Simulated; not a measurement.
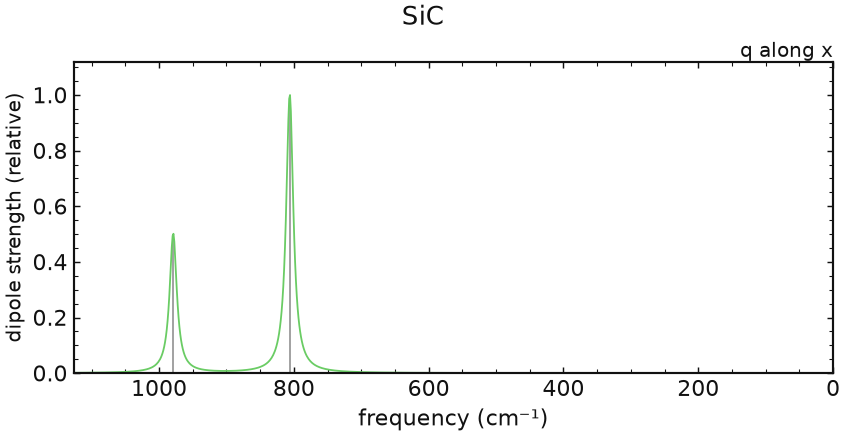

Figure. Polar optical modes, transverse and longitudinal, approaching the zone centre along x for SiC, space group F-43m (No. 216). Lines are broadened by Lorentzians of 13 cm⁻¹ full width; the spectrum is scaled to its strongest line.

The transverse (TO, twofold) lines lie at 806.1 and the longitudinal (LO) ones at 979.0 cm⁻¹, the same along x, y and z by the cubic symmetry.

Calculation: optical phonons of an insulator on the approach to the zone centre along x, y and z with the field of polar modes, imaginary frequencies are negative; plane waves with PAW datasets. Level: PBEsol, no spin polarisation.

wave cutoff 420 eV; k mesh 12×12×12; occupations fixed; pressure 5 GPa.

Starting cell:
```
CELL_PARAMETERS angstrom
0.00000 2.16276 2.16276
2.16276 0.00000 2.16276
2.16276 2.16276 0.00000
ATOMIC_POSITIONS crystal
Si 0.00000 0.00000 0.00000
C 0.75000 0.75000 0.75000
```

Timing: the PBEsol phonon run behind this took 27 s on one thread of AMD EPYC 7R43 (Zen 3), with a peak memory of 0.58 GiB. The host was shared, so the time is rough. The program was a development build.
